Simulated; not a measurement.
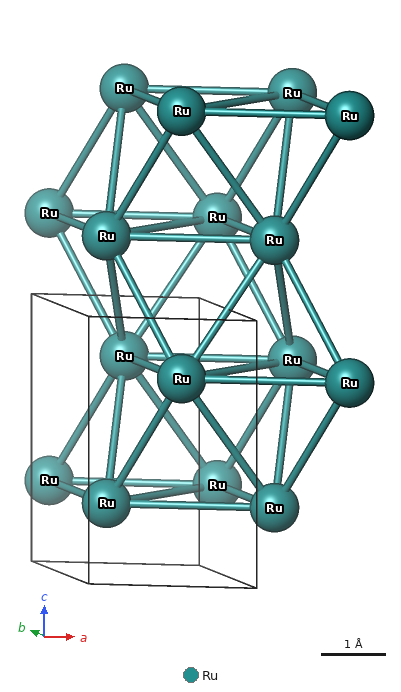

The starting point is a symmetric starting cell of Ru. Style: ball-and-stick. Shown: the cell of the calculation, repeated 2 × 2 × 2 with one cell outlined, slightly off an axis.

These are results of DFT PBE, scalar-relativistic, plane waves, PAW, not measurements. Set-up: plane-wave cutoff 420 eV; k-point mesh 18 × 18 × 10; occupations gaussian; smearing width 0.1 eV; no spin polarisation.

Change: The cell is strained by +7.0 % along c and +1.0 % across it (volume +9.1 %), the atoms keeping their fractional coordinates. No relaxation follows. The starting cell wasn't computed here and needn't be at equilibrium, so the pressure needn't be due to the change alone.

Question: What does the calculation give for the changed structure?

Answer: The pressure is −18.5 GPa (not all of it need come from the change, since the unchanged cell can be under pressure at this level too). The principal stresses (compression positive) are −33.2 GPa along c and −11.2 GPa across it. All forces vanish by symmetry. Among the bonded contacts that change: Ru–Ru 2.650 → 2.781 Å, Ru–Ru 2.706 → 2.732 Å. The space group stays P6_3/mmc (No. 194).

Drawn alike, the variant:

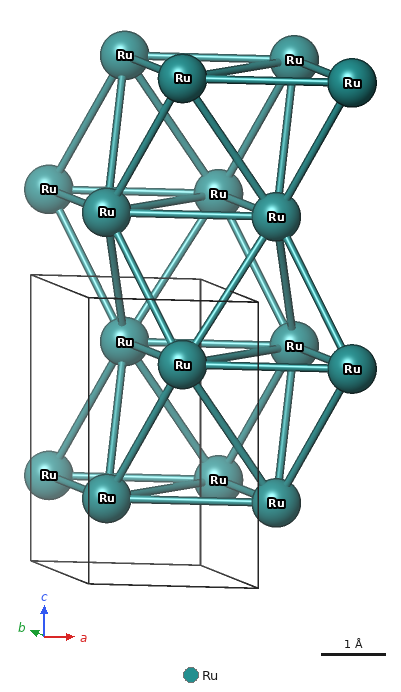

Run time: the PBE single point behind this (2 atoms in its input) took 4.5 s of wall time on one thread (processor not recorded). The program was a development build.
